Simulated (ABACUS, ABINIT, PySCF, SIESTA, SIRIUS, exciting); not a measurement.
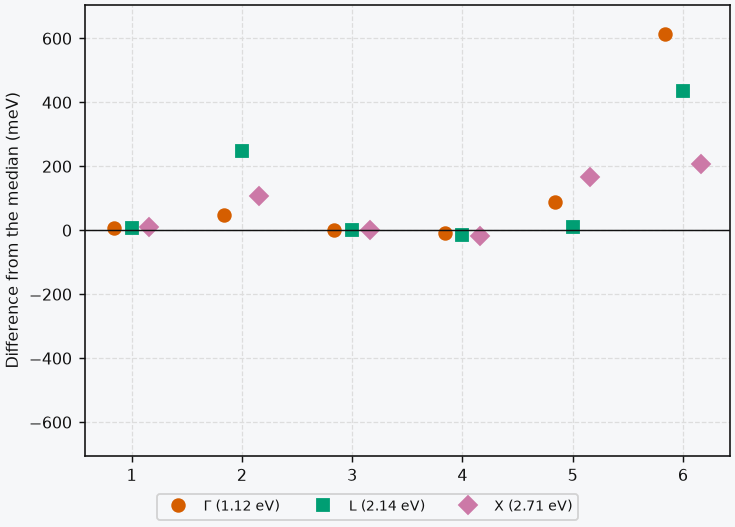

Lowest conduction level at each named k point, counted from the valence-band top at Γ, for zincblende CuI, space group F-43m (No. 216), 2 atoms in the primitive cell; cubic a = 6.063 Å. Six programs ran PBE (no spin polarisation, no spin-orbit coupling) on the same cell and 8×8×8 k mesh. The plot shows each result less the median of the plane-wave and all-electron runs, which the legend gives.

**The programs are ABACUS LCAO, ABINIT, PySCF, SIESTA, SIRIUS LAPW and exciting. Which number lies farthest out, and which program is it likely to be?**

Number 6, off by +613 meV at Γ; it is SIESTA (local basis). The numbers: 1 exciting; 2 PySCF; 3 SIRIUS LAPW; 4 ABINIT; 5 ABACUS LCAO; 6 SIESTA.

The plane-wave and all-electron programs (exciting, SIRIUS LAPW and ABINIT) agree within 31 meV at these points. ABACUS LCAO departs by up to +167 meV (at X), SIESTA departs by up to +613 meV (at Γ) and PySCF departs by up to +249 meV (at L).

```csv
program,kind,valence electrons,Γ (eV),L (eV),X (eV)
exciting,all-electron,–,1.125,2.144,2.724
PySCF,local basis,18,1.166,2.386,2.821
SIRIUS LAPW,all-electron,–,1.118,2.137,2.712
ABINIT,plane waves,26,1.111,2.122,2.694
ABACUS LCAO,local basis,26,1.208,2.149,2.879
SIESTA,local basis,26,1.731,2.572,2.919
```

Settings. all-electron LAPW+lo, shipped species files, valence relativity iora*, Gaussian smearing of 0.011 eV (exciting sodium). DZVP-MOLOPT-SR/GTH-PBE (potentials made for PBE), 8×8×8 k mesh in the self-consistent step, Fermi-Dirac smearing of 0.05 eV (PySCF 2.14.0). all-electron FP-LAPW, Fermi-Dirac smearing of 0.05 eV (SIRIUS 7.12.0). JTH PAW PBE v2.0, 707 eV cutoff, Fermi-Dirac smearing of 0.05 eV (ABINIT 10.8.3 (patched build)). PseudoDojo NC SR 0.4.1 PBE standard, DZP LCAO (the cutoffs set its grid) basis, Fermi-Dirac smearing of 0.05 eV (ABACUS 3.10.1). PseudoDojo 0.4 standard (PBE files), Fermi-Dirac smearing of 0.05 eV (SIESTA 5.4.2).

Spin-orbit coupling is left out, which matters for I. LDA, GGA and most meta-GGA functionals understate gaps. ABACUS LCAO, SIESTA and PySCF: the basis of atomic orbitals isn't converged, which shifts gaps and empty levels. ABACUS LCAO: the atomic orbitals were generated for these runs and aren't a published set.

Wall-clock times with 2 atoms in the input: PySCF, 14 min on 4 threads. Time covers all that its run computed. The hosts were shared with other jobs.
